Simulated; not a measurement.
# Calculations on SrCd

### Vibrations

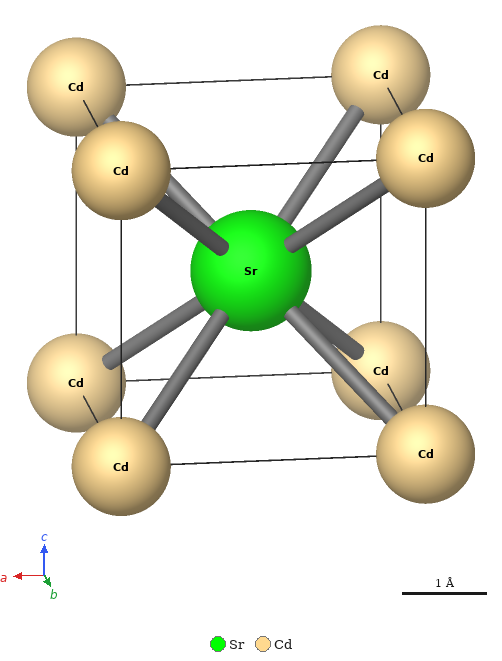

Lattice vibrations of solid SrCd relaxed at 8 GPa, space group Pm-3m (No. 221), at the zone centre. Style: ball-and-stick. Shown: the cell of the calculation, from a free direction.

Method: DFT LDA, scalar-relativistic, plane waves, PAW. (plane-wave cutoff 420 eV; k-point mesh 12 × 12 × 12; occupations fermi dirac; smearing width 0.15 eV; target pressure 8 GPa; no spin polarisation)

The frequencies depend somewhat on the k-mesh and the smearing.

Q: Which optical modes does it have, at what frequencies, and is it stable there?

A: The calculation's cell holds 2 atoms, so there are 3 optical modes, in 1 level. The optical modes span T₁u. No level is unstable.

```tsv
level	symmetry	frequency (cm⁻¹)	activity
1	T₁u	147	infrared-active
```

The crystal is a metal, so free carriers screen the infrared response.

The displacement patterns (one member of each degenerate set):

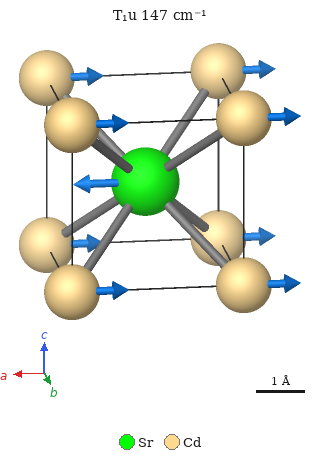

### Vibrations

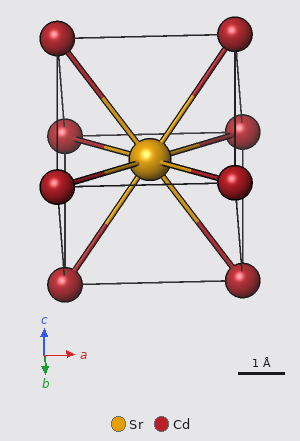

Lattice vibrations of solid SrCd at 0.98 times its rest volume, space group Pm-3m (No. 221), at the zone centre. The picture is a ball-and-stick view of the cell of the calculation, seen from a free direction.

The calculation used DFT LDA, scalar-relativistic, plane waves, PAW. Settings: plane-wave cutoff 420 eV; k-point mesh 10 × 10 × 10; occupations fermi dirac; smearing width 0.15 eV; no spin polarisation.

The frequencies depend somewhat on the k-mesh and the smearing.

**Which optical modes does it have, at what frequencies, and is it stable there?**

The calculation's cell holds 2 atoms, so there are 3 optical modes, in 1 level. The optical modes span T₁u. No level is unstable.

```tsv
level	symmetry	frequency (cm⁻¹)	activity
1	T₁u	115	infrared-active
```

The crystal is a metal, so free carriers screen the infrared response.

The modes drawn as arrows (one member of each degenerate set):

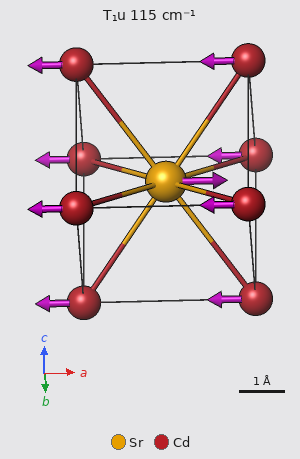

### One mode

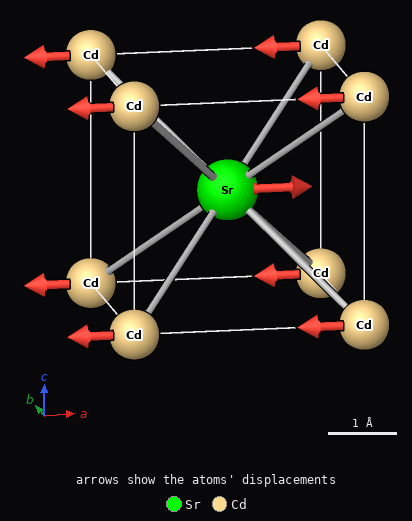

One vibrational mode of a crystal of SrCd relaxed at 25 GPa at the zone centre. Displacements are drawn as red arrows; their common scale and sign are arbitrary. A ball-and-stick model of the cell of the calculation, seen slightly off an axis.

Level of theory: DFT LDA, scalar-relativistic, plane waves, PAW. Settings: plane-wave cutoff 420 eV; k-point mesh 12 × 12 × 12; occupations fermi dirac; smearing width 0.15 eV; target pressure 25 GPa; no spin polarisation.

The frequencies depend somewhat on the k-mesh and the smearing.

Q: Give the symmetry, activity and frequency of this mode.

A: This is the T₁u mode (triply degenerate; one member of the set is drawn) at 192 cm⁻¹, the only optical level, infrared-active by symmetry. The Sr sublattice moves against the Cd sublattice, along a; the kinetic energy is shared as Sr 56 %, Cd 44 %. The crystal is a metal, so free carriers screen the infrared response.

### Softest mode

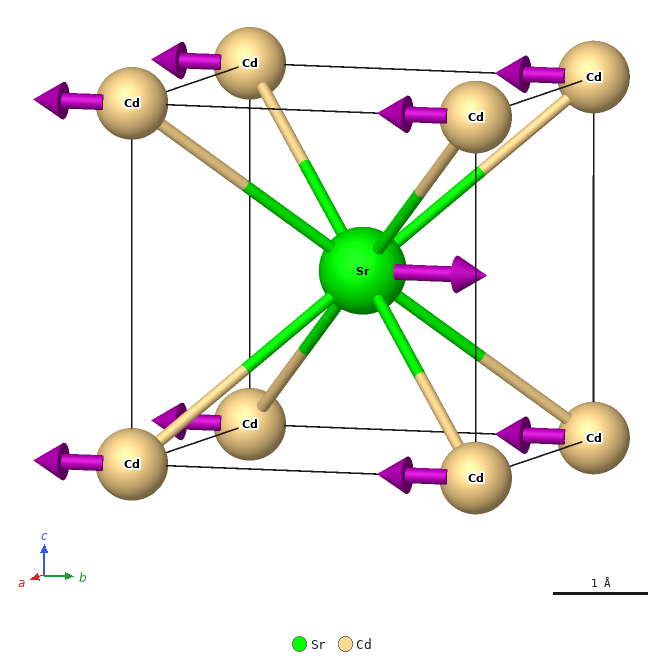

The lowest optical mode of solid SrCd, space group Pm-3m (No. 221), at the zone centre. The purple arrows give the relative displacements of the atoms. Style: ball-and-stick. Shown: the cell of the calculation, from a free direction.

Level of theory: DFT LDA, scalar-relativistic, plane waves, PAW. Set-up: plane-wave cutoff 420 eV; k-point mesh 10 × 10 × 10; occupations fermi dirac; smearing width 0.15 eV; no spin polarisation.

The frequencies depend somewhat on the k-mesh and the smearing.

Is the structure stable against all modes at this point?

Answer. Yes: this softest mode has a real frequency, and so have all others here. That speaks for this wave vector alone: the rest of the zone wasn't checked in this run. This is the T₁u mode (triply degenerate; one member of the set is drawn) at 111 cm⁻¹, the only optical level, infrared-active by symmetry. The Sr sublattice moves against the Cd sublattice, along b; the kinetic energy is shared as Sr 56 %, Cd 44 %. The crystal is a metal, so free carriers screen the infrared response.

### Softest mode

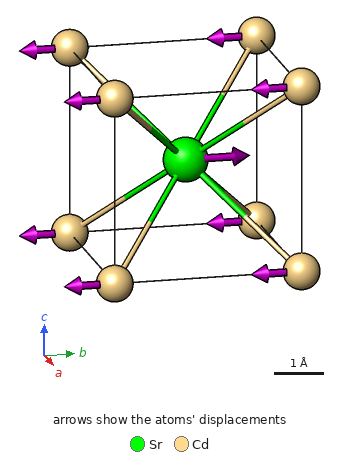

The lowest optical mode of solid SrCd at 1.02 times its rest volume, space group Pm-3m (No. 221), at the zone centre. The purple arrows are the displacements of the atoms (eigenvector over the root of the mass), of arbitrary overall length and sign. The picture is a ball-and-stick view of the cell of the calculation, seen slightly off an axis.

The calculation used DFT LDA, scalar-relativistic, plane waves, PAW. Set-up: plane-wave cutoff 420 eV; k-point mesh 10 × 10 × 10; occupations fermi dirac; smearing width 0.15 eV; no spin polarisation.

The frequencies depend somewhat on the k-mesh and the smearing.

Question: Is the structure stable against all modes at this point?

Answer: Yes: this softest mode has a real frequency, and so have all others here. That speaks for this wave vector alone: the rest of the zone wasn't checked in this run. This is the T₁u mode (triply degenerate; one member of the set is drawn) at 107 cm⁻¹, the only optical level, infrared-active by symmetry. The Sr sublattice moves against the Cd sublattice, along b; the kinetic energy is shared as Sr 56 %, Cd 44 %. The crystal is a metal, so free carriers screen the infrared response.

Time and hardware: 5 timed runs behind this (LDA phonon) took 37 to 54 s of wall time each (median 42 s), on one thread of Arm Neoverse V1. Launch command: `dft run input.yaml --threads 1 --pin off --max-ram 3072MiB --backend cpu --events-out ev --progress --plain --runs-dir out`. The hosts were shared, so the times are rough. The program was a development build.
